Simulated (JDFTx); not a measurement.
## A series of single points on GaSb

System: GaSb (2 atoms in the cell).
Method: Kohn-Sham DFT of a periodic cell, LDA, PseudoDojo-SR-LDA-0.4.1-standard, no spin polarisation (JDFTx 1.7.0 (patched build)).

The 7 runs differ only in the geometry, by an even scaling of the cell at fixed fractional positions. The structure derives from an entry of the Crystallography Open Database.

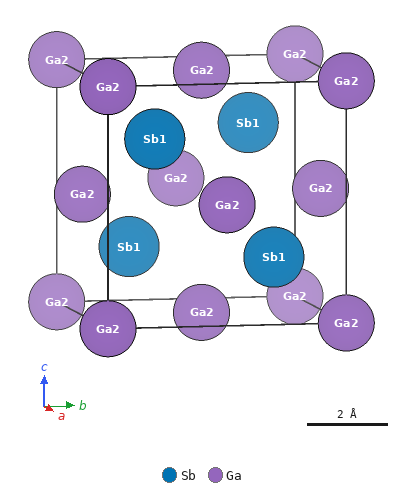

Figure 1. The structure of run 4 (spheres-only view of the cell 4 times as large as that of the calculation, set on its symmetry axes, seen slightly off an axis; atoms are numbered from 1 in the order of the input).

### Input of run 4
```
lattice Face-Centered Cubic 11.5613444305
coords-type Lattice
ion Sb     0.7500000000     0.7500000000     0.7500000000 1
ion Ga     0.0000000000     0.0000000000     0.0000000000 1

ion-species pseudo/Sb.upf
ion-species pseudo/Ga.upf
elec-cutoff 42 336
elec-ex-corr lda-PW
kpoint-folding 8 8 8
elec-smearing Fermi 0.0018374661
elec-n-bands 21
electronic-SCF nIterations 100 energyDiffThreshold 1e-09
electronic-minimize nIterations 30 energyDiffThreshold 1e-7
forces-output-coords Cartesian

dump-name run.$VAR
dump End Ecomponents EigStats BandEigs Kpoints Forces Stress ElecDensity Dtot KEdensity
```

Command:
```bash
jdftx -c 1 -i GaSb.in -o GaSb.out
```

Lattice vectors (Å) and fractional positions of run 4:
```
   0.000000    3.059000    3.059000
   3.059000    0.000000    3.059000
   3.059000    3.059000    0.000000
Sb  0.750000  0.750000  0.750000
Ga  0.000000  0.000000  0.000000
```

Run 2 has the same physical settings and fractional positions; its lattice vectors (Å) are:
```
   0.000000    3.017657    3.017657
   3.017657    0.000000    3.017657
   3.017657    3.017657    0.000000
```

### Results, with one run withheld

```tsv
run	volume per atom (Å³)	free energy per atom, from the lowest run given (meV)	pressure (GPa)	gap on the mesh (eV)
1	26.907	2.54	1.57	0.27
2	27.480	?	?	?
3	28.052	0.00	−0.78	0.00
4	28.625	4.55	−1.77	0.00
5	29.197	12.47	−2.66	0.00
6	29.770	23.38	−3.45	0.00
7	30.342	36.95	−4.15	0.00
```

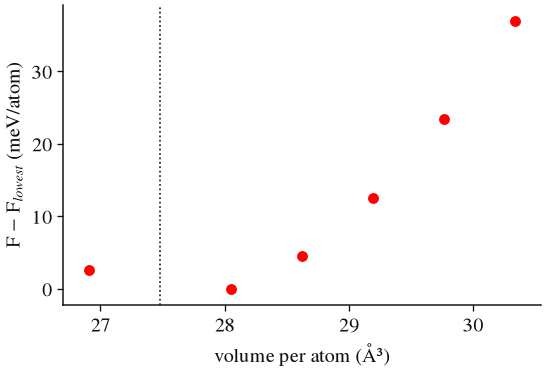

Figure 2. Free energy per atom of the runs given; the dotted line marks run 2.

Estimate the energy of run 2 from the others.

A cubic polynomial in V^(−2/3) (the Birch–Murnaghan form), fitted to the 6 runs given, misses them by at most 0.01 meV per atom. With x = V^(−2/3) − 0.10649 Å⁻², it reads F = 6.3431 − 5077.8 x + 8.7335e+05 x² + 1.6286e+06 x³ (meV per atom). At run 2 it gives −0.83 meV per atom, and the run itself gives −0.82. The slope of the fit gives a pressure −dF/dV of 0.33 GPa there, and the run prints 0.32 GPa. The fit has its minimum at 27.646 Å³ per atom, where V d²F/dV² gives 54.7 GPa: the bulk modulus at this level, since symmetry fixes the shape and the positions. The gap on the mesh lies between 0.00 eV (run 3) and 0.27 eV (run 1); run 2 has 0.12 eV. These are gaps of this functional on this mesh, which can miss the band edges; they aren't the measured gap.

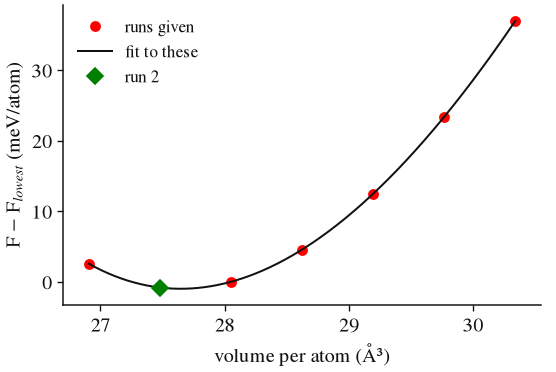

Figure 3. The fit and the withheld run.

### Some lines of the output (run 2)
```
[...]
unit cell volume = 370.882
     Etot =     -147.7814245801024526
        F =     -147.7814395296352927
	HOMO-LUMO gap: +0.004313
	Optical gap  : +0.004313 at state 0 ( [ +0.000000 +0.000000 +0.000000 ] spin 0 )
```

Run times: 7 timed runs behind this (LDA equation of state; inputs of 2 atoms) needed 2.8 to 3.6 min of wall time each (median 2.9 min), on one thread of Arm Neoverse V1. The hosts were shared, so the times are rough.
